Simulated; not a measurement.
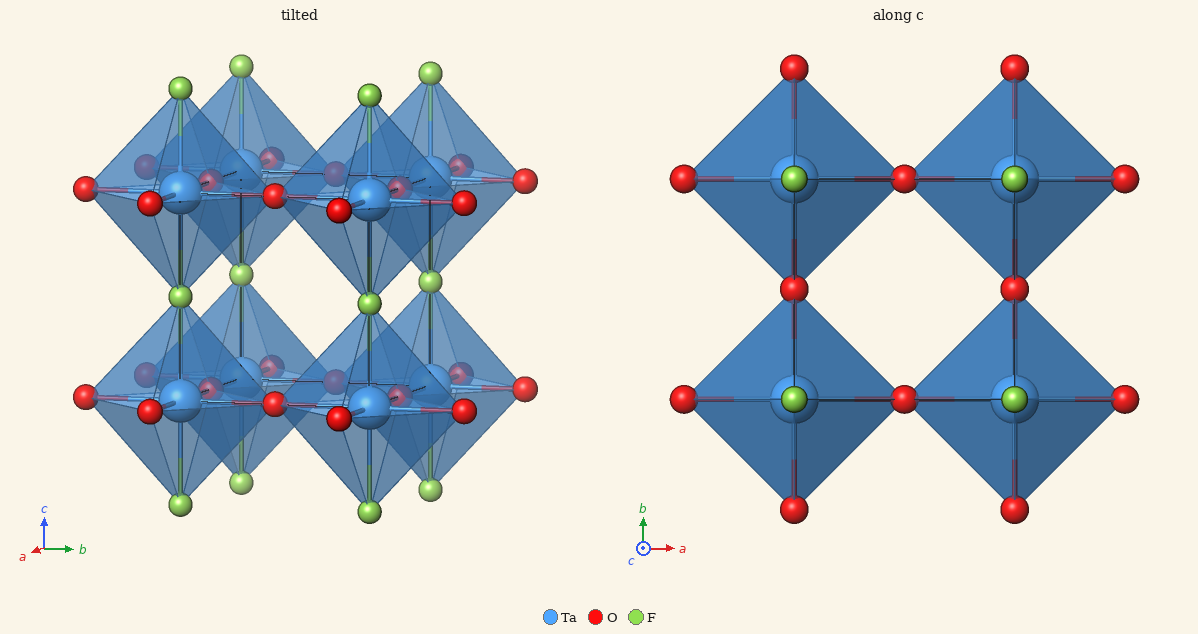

Shown here is a polyhedral view of the crystal, taken slightly off an axis and along the c axis. The parallelepiped is the conventional unit cell. A few atoms beyond the faces are included.

TaO2F, space group P4/mmm (No. 123), a = 3.855 Å, b = 3.855 Å, c = 4.065 Å, α = 90.00°, β = 90.00°, γ = 90.00°. The structure comes from a structure listed in the Materials Project. Earlier steps of the study may have refined or changed the cell and positions. A calculation with the program used it as input.

This one geometry was computed with an electronic-structure code (DFT, plane waves, PAW) at six levels of theory: r2SCANh, PBE with spin-orbit coupling, PBE0, HSE06, dielectric-dependent PBE0 (fraction 1/eps_inf of PBE) and LC-wPBE. It was relaxed beforehand with r2SCAN.

> Which level gives the highest pressure at this volume, and what does that say about its equilibrium volume?

Highest: PBE with spin-orbit coupling (4.3 GPa), which points to the largest equilibrium volume. Lowest, with the smallest volume: LC-wPBE (-2.0 GPa). Levels within 0.5 GPa of each other can't be told apart.

> How does the band gap change with the level of theory?

PBE with spin-orbit coupling: a gap of 1.47 eV, indirect; r2SCANh: a gap of 2.82 eV, indirect; HSE06: a gap of 3.05 eV, indirect; dielectric-dependent PBE0 (fraction 1/eps_inf of PBE): a gap of 3.53 eV, indirect; PBE0: a gap of 3.80 eV, indirect; LC-wPBE: a gap of 8.51 eV, indirect.

> Collect the results in a table.

| level | cutoff (eV) | k-mesh of the run's cell | gap (eV) | pressure (GPa) |
| --- | --- | --- | --- | --- |
| r2SCANh | 500 | 4×4×4 | 2.82 | -1.4 |
| PBE with spin-orbit coupling | 420 | 6×6×6 | 1.47 | 4.3 |
| PBE0 | 420 | 4×4×4 | 3.80 | -0.7 |
| HSE06 | 420 | 4×4×4 | 3.05 | -0.7 |
| dielectric-dependent PBE0 (fraction 1/eps_inf of PBE) | 420 | 4×4×4 | 3.53 | -0.1 |
| LC-wPBE | 420 | 4×4×4 | 8.51 | -2.0 |

Gaps are taken on the k-mesh, the band path or extra points of each run.

Run times: 6 timed runs behind this (inputs of 4 atoms) needed 6 to 31 s of wall time each (median 19 s), on 2 threads of Intel Xeon 6975P-C (Granite Rapids). Among them: LC-wPBE single point, 15 s; HSE06 single point, 19 s; PBE0 single point, 20 s; r2SCANh single point, 27 s. Launch command: `dft run input.yaml --threads 2 --pin off --max-ram 2211MiB --backend cpu --events-out ev --progress --plain --runs-dir out`. Each time covers all that its run computed. The hosts were shared with other jobs. The program was a development build.
